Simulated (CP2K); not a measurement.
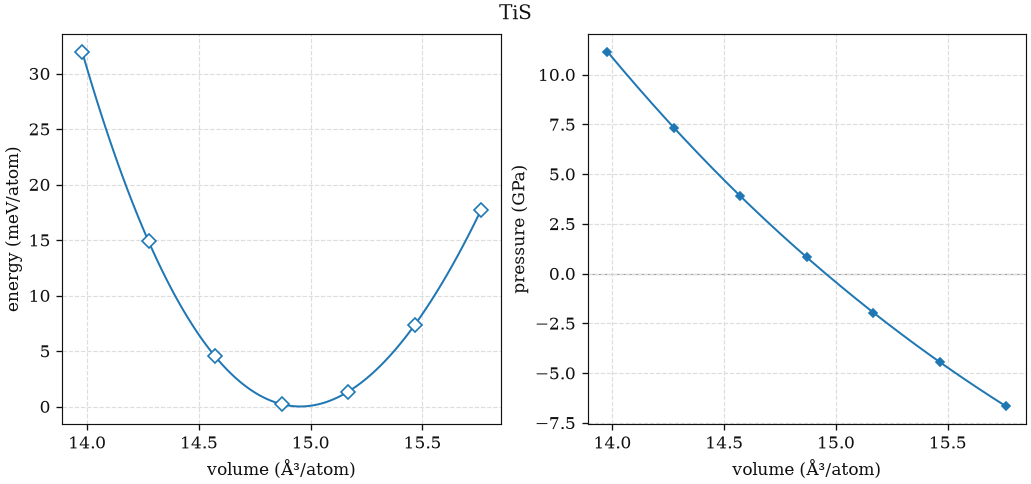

Computed with CP2K 2026.2: DFT in Gaussian orbitals with a plane-wave density, no spin polarisation; energies at scaled volumes of the given cell, shape and fractions fixed, counted from the fit's minimum, third-order Birch-Murnaghan fit. Level: PBE.

- k mesh: 9×9×8
- occupations: Fermi–Dirac
- smearing width: 0.05 eV
- potentials: GTH PBE with UZH TZVP basis
- density cutoff: 6123 eV
- program settings: ngrids 4, basis sets Ti TZVP-MOLOPT-PBE-GTH-q12, basis sets S TZVP-MOLOPT-PBE-GTH-q6, cutoff ry 450 Ry, rel cutoff ry 60 Ry

The given structure:
```xyz
2
Lattice="3.2672 0.0000 0.0000 -1.6336 2.8295 0.0000 0.0000 0.0000 3.2171" Properties=species:S:1:pos:R:3 pbc="T T T"
Ti    1.6336    0.9432    0.0000
S     0.0000    0.0000    1.6085
```

Energy and pressure against volume for TiS, space group P-6m2 (No. 187).

A third-order Birch–Murnaghan fit gives V0 = 14.95 Å³/atom, B0 = 142 GPa and B′ = 4.4. The energy is 31.97 meV/atom at volume 13.98 Å³/atom and 17.68 meV/atom at 15.76 Å³/atom; the lowest computed point is at volume 14.87 Å³/atom (0.21 meV/atom). The pressure falls from 11.15 GPa at volume 13.98 Å³/atom to −6.68 GPa at 15.76 Å³/atom, and changes sign near 14.96 Å³/atom.

Limits of the calculation: the atomic fractions, and in a volume scan the shape, are frozen while scaling, which makes layered, chain and framework solids too stiff.

Time and hardware: the PBE equation of state behind this (2 atoms in its input) took 6.9 min (wall time) on one thread of Arm Neoverse V1. The host was shared with other jobs.
